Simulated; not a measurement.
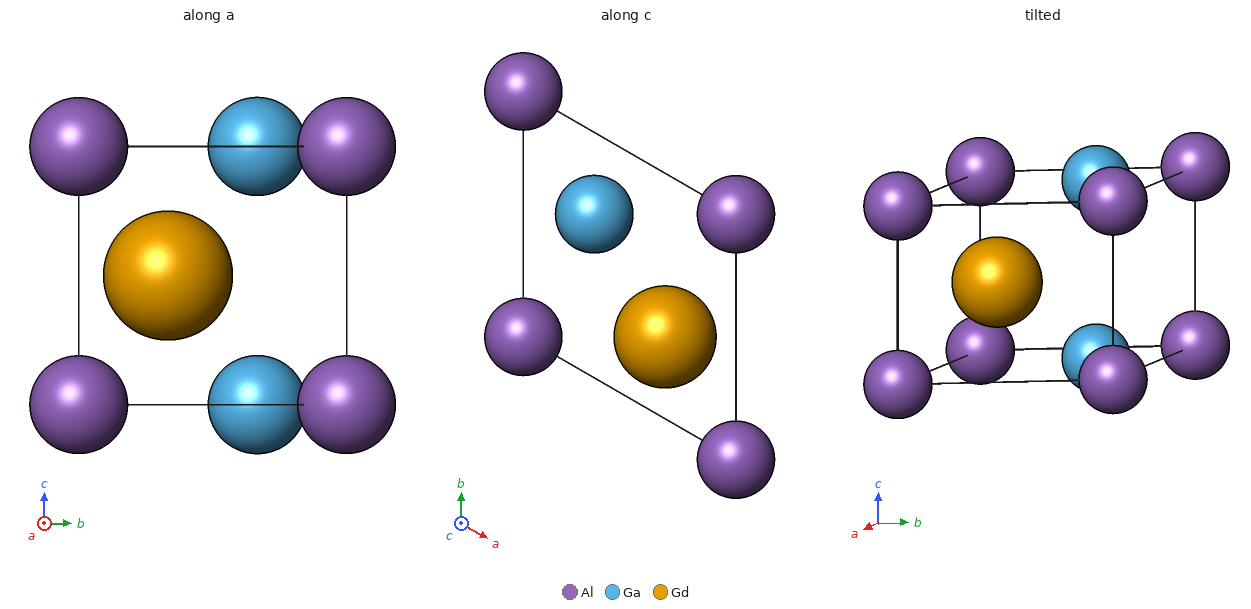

Spheres-only drawing of the structure, looking along the a axis, along the c axis and slightly off an axis. Lines trace the edges of the conventional unit cell.

Unit-cell dimensions: a = 4.450 Å, b = 4.450 Å, c = 3.714 Å, α = 90.00°, β = 90.00°, γ = 120.00°.

> What ratio of elements does the structure have?

GdAlGa. The cell holds 1 Gd, 1 Al, 1 Ga, counting shared atoms by their share.

> Name the space group.

P-6m2 (No. 187), with Al on 1a, Ga on 1c and Gd on 1f.

The structure comes from a structure listed in the Materials Project. Earlier steps of the study may have refined or changed the cell and positions. It went into a calculation with the program.

Time and hardware: the PBEsol+U single point behind this took 34 s of wall time on 4 threads of AMD EPYC 7R43 (Zen 3). Shared host; development build.
